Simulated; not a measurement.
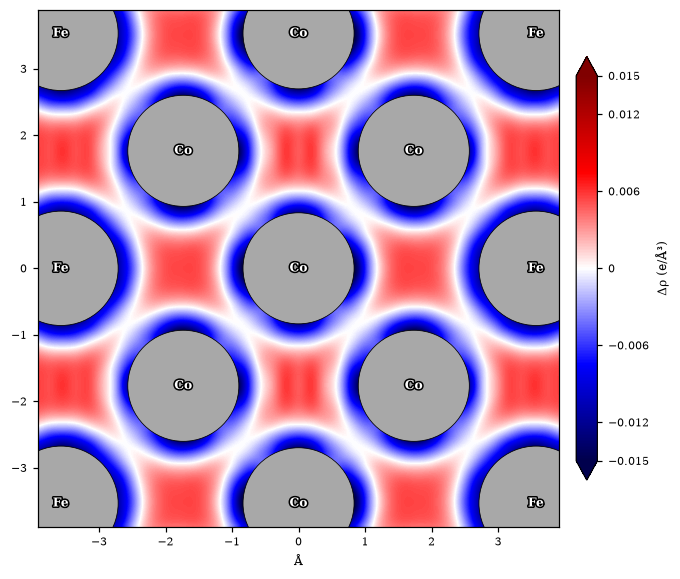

FeCo₃. Difference of the valence pseudo-densities of two functionals at the same geometry, on the (11̄0) plane of the calculation cell: PBE less LDA.

Both computed with an electronic-structure code (plane waves, PAW), on the same k-point mesh. Grey discs cover the atomic cores.

**What does the difference map show?**

Against LDA, PBE gives less density around Fe (−0.004 e/Å³ on average at 1.0 Å from the nucleus) and more density in the space between the atoms (+0.005 e/Å³ on average).

One of the runs behind this, the LDA single point (4 atoms in its input), took 3.3 min on one thread of Arm Neoverse V2. The host was shared, so the time is rough. The program was a development build.
